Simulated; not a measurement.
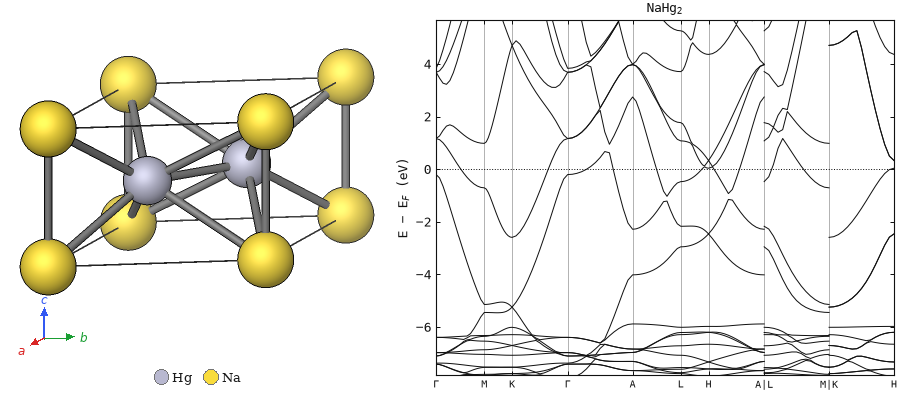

Band structure of AlB2-type NaHg₂, space group P6/mmm, 3 atoms in the cell (a = 5.029 Å, c = 3.230 Å (hexagonal axes)), beside the structure. LDA, built-in PAW, no spin polarisation, no spin-orbit coupling, 6×6×8 k mesh, 420 eV cutoff, Fermi-Dirac smearing of 0.05 eV. Energies are counted from the Fermi level.

A metal: bands cross the Fermi level along this path. At Γ the nearest levels lie 0.20 eV below and 1.16 eV above the Fermi level.

Spin-orbit coupling is left out, which matters for Hg. The PAW data sets were made with another functional. Bands are joined in order of energy, so crossings between the computed points show as kinks or gaps.

Cost: the LDA band structure behind this (3 atoms in its input) took 4.5 s (wall time) on 2 threads of Arm Neoverse V2, with a peak memory of 0.38 GiB. The host was shared with other jobs. The program was a development build.
